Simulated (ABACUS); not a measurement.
# CsBr (Pm-3m) in ABACUS: single point with r2SCAN

Aim: the single point of CsBr with r2SCAN.

Everything below comes from runs of ABACUS 3.10.1. Logs are shortened: lines on timing, memory, paths and dates and some standing lists are left out, and cuts for length are marked.

### Step 1. The crystal as given

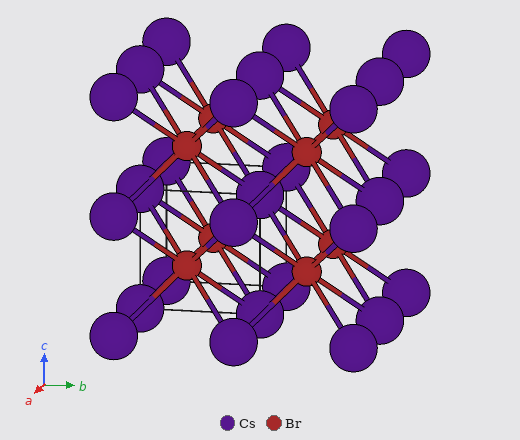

The structure, seen slightly off an axis (caesium purple, bromine red).

The cell comes from a database or a generator and needn't be the stable form of this composition.

### Step 2. Single point, r2SCAN

Contents of run_abacus.py:

```python
"""ABACUS run from a structure file: ASE reads it, the script writes STRU, KPT and INPUT."""
import re
import subprocess
from ase.io import read
from ase.units import Bohr

atoms = read("POSCAR")
atoms = atoms[(-atoms.numbers).argsort(kind="stable")]  # ABACUS lists atoms element by element
pseudo = {'Cs': 'Cs_ONCV_PBE-1.2.upf', 'Br': 'Br_ONCV_PBE-1.2.upf'}
orbital = {'Cs': 'Cs_confined-atom_10au_3s2p2d.orb', 'Br': 'Br_confined-atom_7au_2s2p1d.orb'}
magmoms = None
kmesh = [4, 4, 4]
params = {
    'suffix': 'CsBr',
    'calculation': 'scf',
    'basis_type': 'lcao',
    'pseudo_dir': './',
    'orbital_dir': './',
    'symmetry': 1,
    'dft_functional': 'MGGA_X_R2SCAN+MGGA_C_R2SCAN',
    'ecutwfc': 100,
    'pseudo_rcut': 10,
    'nspin': 1,
    'nbands': 18,
    'ks_solver': 'genelpa',
    'smearing_method': 'fd',
    'smearing_sigma': 0.00367493,
    'scf_thr': 1e-07,
    'scf_nmax': 100,
    'mixing_type': 'broyden',
    'mixing_beta': 0.7,
    'cal_force': 1,
    'cal_stress': 1,
    'mixing_tau': 1,
    'out_mul': 1,
    'out_chg': 1,
}

symbols = atoms.get_chemical_symbols()
elements = list(dict.fromkeys(symbols))
lines = ["ATOMIC_SPECIES"] + [f"{e} {atoms.get_masses()[symbols.index(e)]:.4f} {pseudo[e]}" for e in elements]
if orbital:
    lines += ["", "NUMERICAL_ORBITAL"] + [orbital[e] for e in elements]
lines += ["", "LATTICE_CONSTANT", f"{1 / Bohr:.10f}", "", "LATTICE_VECTORS"]
lines += [" ".join(f"{x:.10f}" for x in v) for v in atoms.cell]
lines += ["", "ATOMIC_POSITIONS", "Direct"]
for e in elements:
    lines += ["", e, "0.0", str(symbols.count(e))]
    for i, p in enumerate(atoms.get_scaled_positions(wrap=False)):
        if symbols[i] == e:
            mag = "" if magmoms is None else " mag " + " ".join(str(x) for x in (magmoms[i] if isinstance(magmoms[i], list) else [magmoms[i]]))
            lines.append(" ".join(f"{x:.10f}" for x in p) + " 1 1 1" + mag)
open("STRU", "w").write("\n".join(lines) + "\n")
open("KPT", "w").write("K_POINTS\n0\nGamma\n%d %d %d 0 0 0\n" % tuple(kmesh))
open("INPUT", "w").write("INPUT_PARAMETERS\n" + "".join(f"{k:<20s}{v}\n" for k, v in params.items()))

done = subprocess.run(['mpirun', '-np', '4', 'abacus'])
if done.returncode:
    raise SystemExit(done.returncode)
log = open("OUT.CsBr/running_scf.log").read()
print("final energy (eV):", re.findall(r"FINAL_ETOT_IS (\S+)", log))
```

Contents of POSCAR:

```
CsBr
1.0
    4.3256222200      0.0000000000      0.0000000000
    0.0000000000      4.3256222200      0.0000000000
    0.0000000000      0.0000000000      4.3256222200
Cs Br
1 1
Direct
    0.0000000000      0.0000000000      0.0000000000
    0.5000000000      0.5000000000      0.5000000000
```

Potentials or basis: SG15 ONCV 1.2 PBE, DZP LCAO (the cutoffs set its grid).

On the command line:

```sh
> OMP_NUM_THREADS=1 python run_abacus.py > log
```

running log:

```text
ABACUS v3.10.1

               Atomic-orbital Based Ab-initio Computation at UStc

 ------------------------------------------------------------------------------------

 READING GENERAL INFORMATION
                           global_out_dir = OUT.CsBr/
                           global_in_card = INPUT
                               pseudo_dir = ./
                              orbital_dir = ./
                                    DSIZE = 4
                                    GSIZE = 1

 READING UNITCELL INFORMATION
                                    ntype = 2
                  lattice constant (Bohr) = 1.88973
              lattice constant (Angstrom) = 1

 READING ATOM TYPE 1
                               atom label = Cs
                      L=0, number of zeta = 3
                      L=1, number of zeta = 2
                      L=2, number of zeta = 2
             number of atom for this type = 1

 READING ATOM TYPE 2
                               atom label = Br
                      L=0, number of zeta = 2
                      L=1, number of zeta = 2
                      L=2, number of zeta = 1
             number of atom for this type = 1

                        TOTAL ATOM NUMBER = 2
DIRECT COORDINATES
    atom                   x                   y                   z     mag                  vx                  vy                  vz
taud_Cs1            0.0000000000        0.0000000000        0.0000000000  0.0000        0.0000000000        0.0000000000        0.0000000000
taud_Br1            0.5000000000        0.5000000000        0.5000000000  0.0000        0.0000000000        0.0000000000        0.0000000000

                          Volume (Bohr^3) = 546.188
                             Volume (A^3) = 80.9367

 Lattice vectors: (Cartesian coordinate: in unit of a_0)
             +4.32562                  +0                  +0
                   +0            +4.32562                  +0
                   +0                  +0            +4.32562
 Reciprocal vectors: (Cartesian coordinate: in unit of 2 pi/a_0)
            +0.231181                  -0                  +0
                   -0           +0.231181                  -0
                   +0                  -0           +0.231181
 The esolver type has been set to : ksdft_lcao

                PAO radial cut off (Bohr) = 10

 Read in pseudopotential file is Cs_ONCV_PBE-1.2.upf
                     pseudopotential type = NC
          exchange-correlation functional = PBE
                 nonlocal core correction = 0
                        valence electrons = 9
                                     lmax = 2
                           number of zeta = 0
                     number of projectors = 6
                           L of projector = 0
                           L of projector = 0
                           L of projector = 1
                           L of projector = 1
                           L of projector = 2
                           L of projector = 2
 XC functional updated to : MGGA_X_R2SCAN+MGGA_C_R2SCAN
          exchange-correlation functional = MGGA_X_R2SCAN+MGGA_C_R2SCAN
                PAO radial cut off (Bohr) = 10

 Read in pseudopotential file is Br_ONCV_PBE-1.2.upf
                     pseudopotential type = NC
          exchange-correlation functional = PBE
                 nonlocal core correction = 0
                        valence electrons = 7
                                     lmax = 2
                           number of zeta = 0
                     number of projectors = 6
                           L of projector = 0
                           L of projector = 0
                           L of projector = 1
                           L of projector = 1
                           L of projector = 2
                           L of projector = 2
 XC functional updated to : MGGA_X_R2SCAN+MGGA_C_R2SCAN
          exchange-correlation functional = MGGA_X_R2SCAN+MGGA_C_R2SCAN
     initial pseudo atomic orbital number = 0

 SETUP THE ELECTRONS NUMBER
            electron number of element Cs = 9
      total electron number of element Cs = 9
            electron number of element Br = 7
      total electron number of element Br = 7
            AUTOSET number of electrons:  = 16
                           occupied bands = 8
                                   NLOCAL = 32
                                   NBANDS = 18
                                   NBANDS = 18
                                   NLOCAL = 32

[... 61 lines left out ...]
              PURE POINT GROUP OPERATIONS = 48
                   SPACE GROUP OPERATIONS = 48
                              POINT GROUP = O_h
               POINT GROUP IN SPACE GROUP = O_h

 SETUP K-POINTS
                                    nspin = 1
                   Input type of k points = Monkhorst-Pack(Gamma)
                                   nkstot = 64
                       right hand lattice = 1
(for reciprocal lattice: )
                             BRAVAIS TYPE = 1
                     BRAVAIS LATTICE NAME = 01. Cubic P (simple)
                                    ibrav = 1
                       right hand lattice = 1
(for k-lattice: )
                             BRAVAIS TYPE = 1
                     BRAVAIS LATTICE NAME = 01. Cubic P (simple)
                                    ibrav = 1
                       right hand lattice = 1
                        ROTATION MATRICES = 48
                               nkstot_ibz = 10
K-POINTS REDUCTION ACCORDING TO SYMMETRY
     IBZ    DIRECT_X    DIRECT_Y    DIRECT_Z  WEIGHT  ibz2bz
       1  0.00000000  0.00000000  0.00000000  0.0156       0
       2  0.25000000  0.00000000  0.00000000  0.0938       1
       3  0.50000000  0.00000000  0.00000000  0.0469       2
       4  0.25000000  0.25000000  0.00000000  0.1875       5
       5  0.50000000  0.25000000  0.00000000  0.1875       6
       6  0.50000000  0.50000000  0.00000000  0.0469      10
       7  0.25000000  0.25000000  0.25000000  0.1250      21
       8  0.50000000  0.25000000  0.25000000  0.1875      22
       9  0.50000000  0.50000000  0.25000000  0.0938      26
      10  0.50000000  0.50000000  0.50000000  0.0156      42

                               nkstot now = 10
[... K-POINTS DIRECT COORDINATES: 10 rows ...]

           k-point number in this process = 10
       minimum distributed K point number = 10
[... stars of the k points ...]

[... K-POINTS CARTESIAN COORDINATES: 10 rows ...]

[... K-POINTS DIRECT COORDINATES: 10 rows ...]

 SETUP PLANE WAVES FOR WAVE FUNCTIONS
     energy cutoff for wavefunc (unit:Ry) = 100
              fft grid for wave functions = [ 54, 54, 54 ]
                    number of plane waves = 11075
                         number of sticks = 593

 PARALLEL PW FOR WAVE FUNCTIONS
     PROC   COLUMNS(POT)             PW
        1            148           2768
        2            148           2768
        3            148           2768
        4            149           2771
 --------------- sum -------------------
        4            593          11075

 SET NONLOCAL PSEUDOPOTENTIAL PROJECTORS
 SET NONLOCAL PSEUDOPOTENTIAL PROJECTORS
 max number of nonlocal projetors among all species is 6

 -------------------------------------------
 SELF-CONSISTENT
 -------------------------------------------

 SETUP SEARCHING RADIUS FOR PROGRAM TO SEARCH ADJACENT ATOMS
                  longest orb rcut (Bohr) = 10
   longest nonlocal projector rcut (Bohr) = 2.62
                     search radius (Bohr) = 25.2
              searching radius is (Bohr)) = 25.2
         searching radius unit is (Bohr)) = 1.89
                         PeriodicBoundary = 1
                        Radius(unit:lat0) = 13.4
                                   glayer = [ 5, 5, 5 ]
                             glayer_minus = [ 4, 4, 4 ]

Find the coordinate range of the input atom(unit:lat0).
                                  min_tau = [ -17.3, -17.3, -17.3 ]
                                  max_tau = [ 19.5, 19.5, 19.5 ]
                                BoxNumber = [ 9, 9, 9 ]

 SETUP EXTENDED REAL SPACE GRID FOR GRID INTEGRATION
                          real space grid = [ 54, 54, 54 ]
                 big cell numbers in grid = [ 27, 27, 27 ]
             meshcell numbers in big cell = [ 2, 2, 2 ]
                        extended fft grid = [ 34, 34, 34 ]
                dimension of extened grid = [ 96, 96, 96 ]
                            UnitCellTotal = 125
              Atom number in sub-FFT-grid = 2
    Local orbitals number in sub-FFT-grid = 32
                                ParaV.nnr = 17208
                                 init_chg = atomic

 LCAO ALGORITHM --------------- ION=   1  ELEC=   1--------------------------------

 Density error is 0.0861538758528
----------------------------------------------------------
     Energy           Rydberg                 eV
----------------------------------------------------------
 E_KohnSham     -67.6545493642       -920.4873669760
 E_Harris       -67.7048838897       -921.1722033290
 E_Fermi        0.2796550128         3.8049016485
----------------------------------------------------------
[... 80 lines left out ...]
 Density error is 6.66225089349e-08
----------------------------------------------------------
     Energy           Rydberg                 eV
----------------------------------------------------------
 E_KohnSham     -67.6874460979       -920.9349499992
 E_KS(sigma->0) -67.6874460979       -920.9349499992
 E_Harris       -67.6874468126       -920.9349597227
 E_band         -5.0711384379        -68.9963781022
 E_one_elec     -7.6211858347        -103.6915528682
 E_Hartree      9.1978045356         125.1425507747
 E_xc           -11.7795122647       -160.2684864612
 E_Ewald        -57.4845525341       -782.1174614445
 E_entropy(-TS) 0.0000000000         0.0000000000
 E_descf        0.0000000000         0.0000000000
 E_exx          0.0000000000         0.0000000000
 E_Fermi        0.4227506417         5.7518175603
----------------------------------------------------------

 charge density convergence is achieved
 final etot is -920.93495 eV
 EFERMI = 5.7518175603 eV

 STATE ENERGY(eV) AND OCCUPATIONS    NSPIN == 1
 1/10 kpoint (Cartesian) = 0.0000 0.0000 0.0000 (2281 pws)
       1       -17.9413      0.0312500
       2       -10.2987      0.0312500
       3       -4.02647      0.0312500
       4       -4.02647      0.0312500
       5       -4.02647      0.0312500
       6        2.59822      0.0312500
[... 98 lines left out ...]
       5       -3.86979      0.0937500
       6        2.02332      0.0937500
[... 10 lines left out ...]
      17        17.3405        0.00000
      18        19.8417        0.00000

[... levels at 4 further k points ...]

 correction force for each atom along direction 1 is -6.37446e-14
 correction force for each atom along direction 2 is -7.44291e-15
 correction force for each atom along direction 3 is -2.60657e-14
------------------------------------------------------------------------------------------
 TOTAL-FORCE (eV/Angstrom)
------------------------------------------------------------------------------------------
                       Cs1         0.0000000000         0.0000000000         0.0000000000
                       Br1         0.0000000000         0.0000000000         0.0000000000
------------------------------------------------------------------------------------------

----------------------------------------------------------------
 TOTAL-STRESS (KBAR)
----------------------------------------------------------------
         1.1092639607         0.0000000000         0.0000000000
         0.0000000000         1.1092639607        -0.0000000000
         0.0000000000        -0.0000000000         1.1092639607
----------------------------------------------------------------
 TOTAL-PRESSURE: 1.109264 KBAR

 --------------------------------------------
 !FINAL_ETOT_IS -920.9349499991631092 eV
 --------------------------------------------
```

It took 36 s on 4 MPI ranks of Intel Xeon Platinum 8259CL at 2.50GHz (Skylake/Cascade Lake), shared host; peak memory 0.48 GiB.

What came out:

```yaml
Free_energy: -920.9349 eV
Pressure: 0.1 GPa
Band_gap_on_the_k_mesh: 5.04 eV, indirect (least direct gap 5.05 eV)
Mulliken_charges: Cs +0.65; Br -0.65 e
```

Levels at points of the mesh, in eV from the valence-band top:
| k point | band 5 | band 6 | band 7 | band 8 | band 9 | band 10 | band 11 | band 12 |
| --- | --- | --- | --- | --- | --- | --- | --- | --- |
| (0.00, 0.00, 0.00) | -6.63 | -0.01 | -0.01 | -0.01 | 5.04 | 5.36 | 5.36 | 9.70 |
| (0.50, 0.00, 0.00) | -6.54 | -1.27 | -0.20 | -0.20 | 6.37 | 7.78 | 9.01 | 9.45 |
| (0.50, 0.50, 0.00) | -6.48 | -0.58 | -0.58 | 0.00 | 5.74 | 6.04 | 7.78 | 7.78 |
| (0.50, 0.50, 0.50) | -7.01 | -1.13 | -1.13 | -1.13 | 8.84 | 8.84 | 8.84 | 10.70 |

Caveat: the atomic orbitals were generated for these runs and aren't a published set; Mulliken charges move with the basis; the potentials were made for another functional, which shifts forces and pressure; spin-orbit coupling is left out, which moves the levels of the heavy elements; the basis of atomic orbitals isn't converged, which shifts pressures, moduli and gaps. r2SCAN opens gaps a little over a GGA but as a rule still falls short of measured ones.
